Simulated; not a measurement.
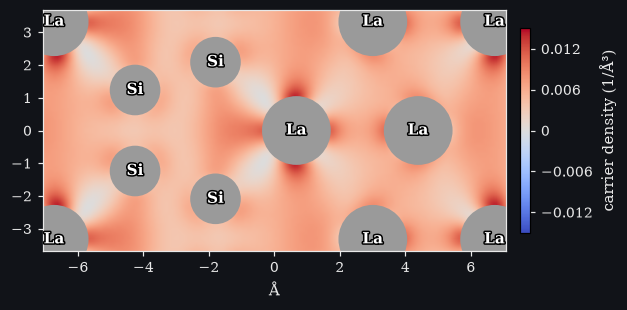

Figure 1: LaSi. Where the hole sits when 0.5 electron is taken from the 8-atom cell of the calculation (uniform compensating background, atoms fixed); the change of density for each carrier, counted positive where the carrier is: a map on the (100) plane of the conventional cell, with grey discs over the atomic cores. Cores are masked to 1.0 Å (La) and 0.8 Å (Si).

Space group Cmcm. The cell comes from a database of computed structures, not from a measurement.

All numbers below come from DFT PBE, scalar-relativistic, plane waves, PAW.

In a PAW calculation such maps are meaningful between the atoms, not at the nuclei.

**Describe the change of density.**

The hole is spread through the whole cell, and no element is preferred much beyond its share of the volume, though the map shows lobes and thin regions outside the cores.
- Over the whole cell, outside the cores, it is densest at the edge of the masked core of La.
- The counter-flow of charge adds up to under 0.1 e for each carrier.
- These are shares of the net change, screening included; the states that take the carrier can be more concentrated.
- This is very heavy doping, far beyond the dilute limit.

Of two timed runs behind this (inputs of 8 atoms), the shorter needed 61 s of wall time and the longer 63 s, on 2 threads of Intel Xeon at 2.7 GHz. Launch command: `dft run input.yaml --threads 2 --pin off --max-ram 4096MiB --backend cpu --events-out ev --progress --plain --runs-dir out`. The hosts were shared, and the program was a development build.
